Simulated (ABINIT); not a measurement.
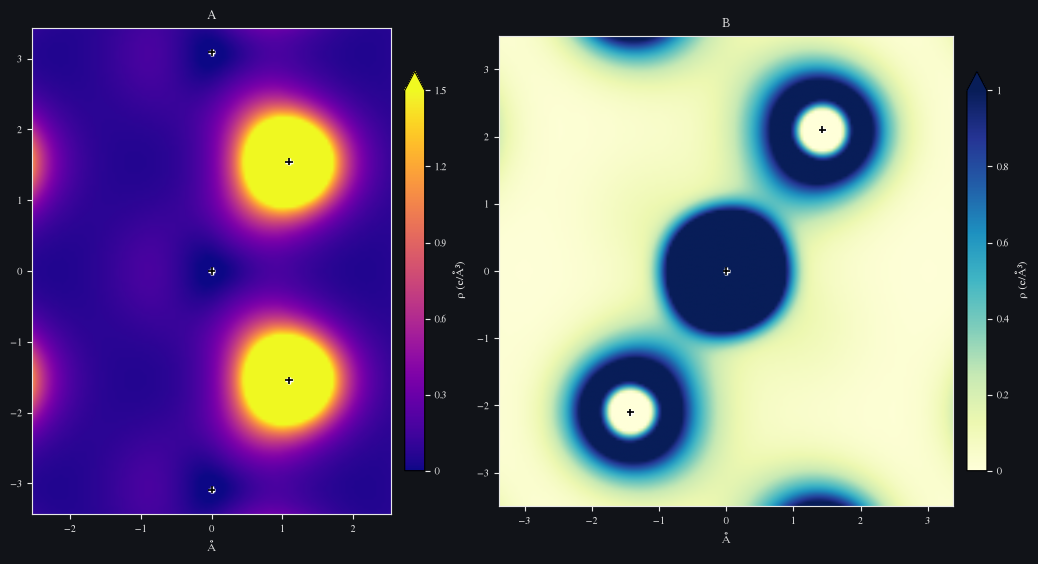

The valence pseudo-density of 2 systems, each on a plane through atoms (crosses mark nuclei in the plane).

The calculation used Kohn-Sham DFT of a periodic cell, PW91, JTH PAW PBE v2.0 (ABINIT).

System 1: AlN, the (011) plane of the conventional cell. Space group F-43m; a cell that goes back to a database of computed crystals (as listed there, or changed since), not necessarily the ambient phase; computed pressure about 4 GPa in this cell.

```
CELL_PARAMETERS angstrom
4.36799 0.00000 0.00000
0.00000 0.00000 -4.36799
0.00000 4.36799 0.00000
ATOMIC_POSITIONS crystal
Al 0.50000 0.50000 0.00000
Al 0.00000 0.50000 0.50000
Al 0.00000 0.00000 0.00000
Al 0.50000 0.00000 0.50000
N 0.25000 0.75000 0.25000
N 0.75000 0.75000 0.75000
N 0.75000 0.25000 0.25000
N 0.25000 0.25000 0.75000
```

System 2: HfS2, the (110) plane of the conventional cell. Space group P-3m1; a cell that goes back to a database of computed crystals (as listed there, or changed since), not necessarily the ambient phase.

> Match each panel to its system.

Panel A is system 1, AlN: the plane holds Al and N. Al–N (1.89 Å): the density is about 0.68 e/Å³ at the midpoint. Panel B is system 2, HfS2: the plane holds Hf and S. Hf–S (2.54 Å): ρ at the midpoint is about 0.45 e/Å³.

Cost: of two timed runs behind this (PW91 band structure; inputs of 2 to 3 atoms), the shorter took 27 s of wall time and the longer 93 s, on one thread of Arm Neoverse V2. Launch command: `abinit run.abi > log 2>&1`. The hosts were shared with other jobs.
